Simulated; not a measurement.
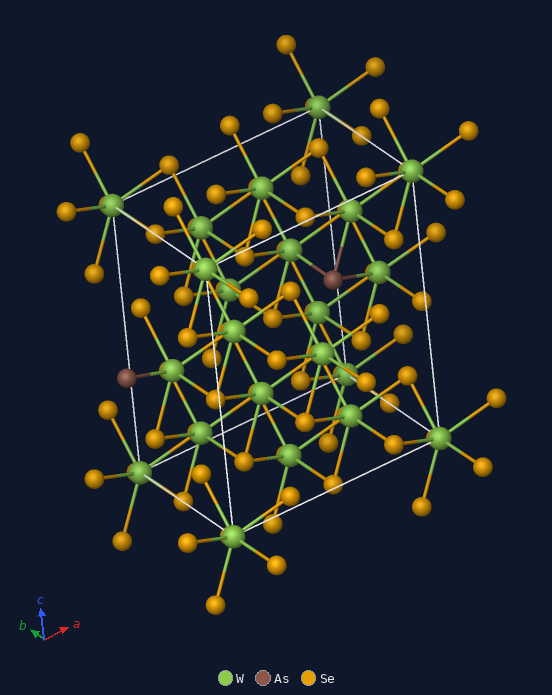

View slightly off an axis, drawn as a ball-and-stick model. Lines trace the edges of the simulation cell. Some neighbours outside the box are added. Cell: a = 9.596 Å, b = 9.596 Å, c = 9.596 Å, α = 72.58°, β = 72.58°, γ = 72.58°.

The structure is one of AsW12Se23. The lattice is rhombohedral (trigonal R) and the space group R3 (No. 146). One cell contains 1 As, 12 W, 23 Se, 36 atoms in all. Each As atom has three W in a trigonal pyramidal arrangement at about 2.6 Å around it. The coordination shell of Se holds three W in a trigonal pyramidal arrangement at about 2.5 Å. Some metal-metal contacts may not be counted. Counting atoms within bonding range gives coordination numbers of W 6. Some metal-metal contacts may not be counted. The contacts within bonding distance build AsW12Se23 layers parallel to (111).

The structure was taken from a structure listed in the Materials Project, repeated into a supercell with a point defect put in. The atoms were relaxed in a fixed cell with DFT PBE+D3(BJ), scalar-relativistic, plane waves, PAW.

Run time: the PBE+D3(BJ) relaxation behind this (36 atoms in its input) took 96 s of wall time on 4 threads of Intel Xeon 6975P-C (Granite Rapids), with a peak memory of 4.7 GiB. The host was shared with other jobs. The program was a development build.
